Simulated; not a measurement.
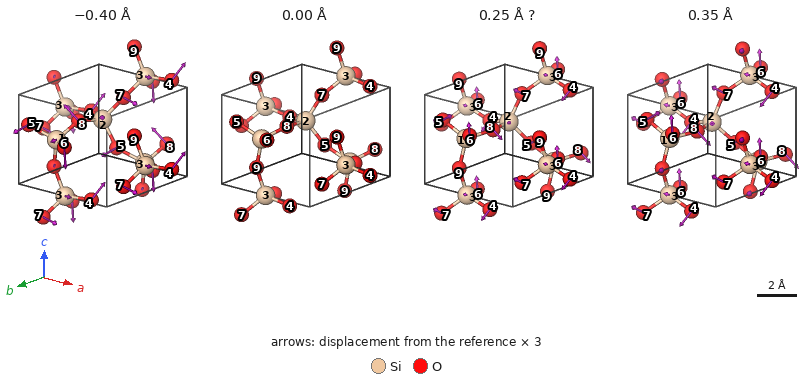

A scan of crystalline SiO$_{2}$ (P6_422): a normal mode at the zone centre is frozen in with the cell fixed, the amplitude being the largest displacement of an atom. Style: ball-and-stick. Shown: the cell of the calculation, from a free direction. Purple arrows: displacements from the reference.

Computed with an electronic-structure code, DFT PBE, scalar-relativistic, plane waves, PAW. (plane-wave cutoff 420 eV; k-point mesh 6 × 6 × 4; occupations gaussian; smearing width 0.05 eV; no spin polarisation). Energies (free energies at the smearing named) are counted from the relaxed crystal.

| largest displacement (Å) | ΔE (meV/cell) |
| --- | --- |
| −0.40 | 254.7 |
| −0.20 | 0.8 |
| 0.00 | 0.0 |
| 0.05 | −1.3 |
| 0.10 | −4.2 |
| 0.15 | −5.3 |
| 0.25 | ? |
| 0.30 | 63.6 |
| 0.35 | 138.2 |

### Fill in the missing row.

A straight line between the two neighbours gives 40.6 meV/cell. A cubic through the four nearest rows (0.10, 0.15, 0.30, 0.35) gives, with Lagrange weights, (−0.2000)(−4.2) + (0.5000)(−5.3) + (1.0000)(63.6) + (−0.3000)(138.2) = 20.3 meV/cell. The calculation gives 20.9 meV/cell, so the cubic is 0.6 meV/cell too low and the straight line 19.7 meV/cell too high, as the curve bends upwards here.

The whole profile:

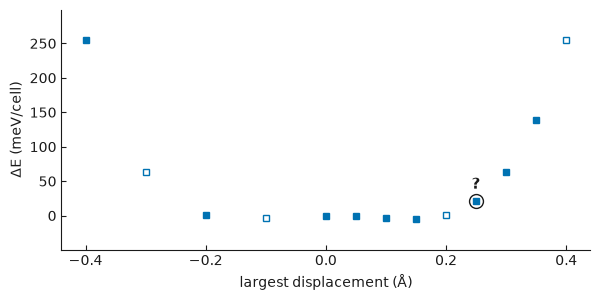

Wall times, where recorded: PBE single point (9 runs, 9 atoms), 3.9 to 5.6 s each; PBE phonon run, 66 s. They ran on 2 threads of Arm Neoverse V2. Launch command: `dft run input.yaml --threads 2 --pin off --max-ram 5120MiB --backend cpu --events-out ev --progress --plain --runs-dir out`. This isn't a like-for-like benchmark. The hosts were shared with other jobs. The program was a development build.
